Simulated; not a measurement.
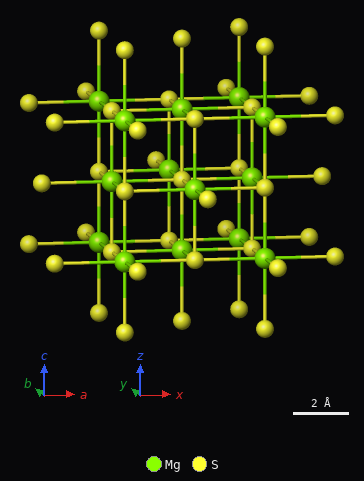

Energy scan for solid MgS (Fm-3m), in which the cell is strained equally along x and y and separately along z, with the atoms kept at their fractional coordinates. x, y and z are the Cartesian axes of the input. The picture shows the reference cell. A ball-and-stick model of the conventional cell (4 times the calculation's cell), seen slightly off an axis. Lengths and directions refer to the drawn axes.

Level of theory: DFT LDA, scalar-relativistic, plane waves, PAW. Set-up: plane-wave cutoff 420 eV; k-point mesh 8 × 8 × 8; occupations gaussian; smearing width 0.05 eV; no spin polarisation. Energies (free energies at the smearing named) are counted from the cell as listed in its source, which wasn't relaxed.

```
Mg S
1.0
     0.00000    2.60165    2.60165
     2.60165    0.00000    2.60165
     2.60165    2.60165    0.00000
Mg S
1 1
Direct
  0.00000 0.00000 0.00000
  0.50000 0.50000 0.50000
```

### Predict the energy profile on a grid with rows −0.050, −0.025, 0.000, 0.025, 0.050 and columns −0.050, −0.025, 0.000, 0.025, 0.050 (strain along x and y; strain along z).

Rows: strain along x and y; columns: strain along z; values in meV/atom.

```
        −0.050  −0.025  0.000  0.025  0.050
−0.050    50.3    29.5   22.0   24.3   33.8
−0.025    11.7    −3.0   −4.9    2.8   17.4
 0.000     4.6    −3.9    0.0   13.1   32.8
 0.025    21.5    19.1   28.9   47.5   72.4
 0.050    56.3    60.1   75.7   99.8  129.9
```

In pairs of (strain along x and y; strain along z): the lowest computed point lies at (−0.025, 0.000) (−4.9 meV/atom), the highest at (0.050, 0.050) (129.9 meV/atom). The valley is tilted: raising the in-plane strain is made harder by raising the strain along z. Over the ranges scanned the energy rises more along the first axis, the in-plane strain. The pressure runs from −10.7 GPa at (0.050, 0.050) to 11.6 GPa at (−0.050, −0.050).

Cost: 25 of the runs behind this (LDA single point; inputs of 2 atoms) took 0.62 to 1.1 s of wall time each (median 0.99 s), on one thread (processor not recorded). The program was a development build.
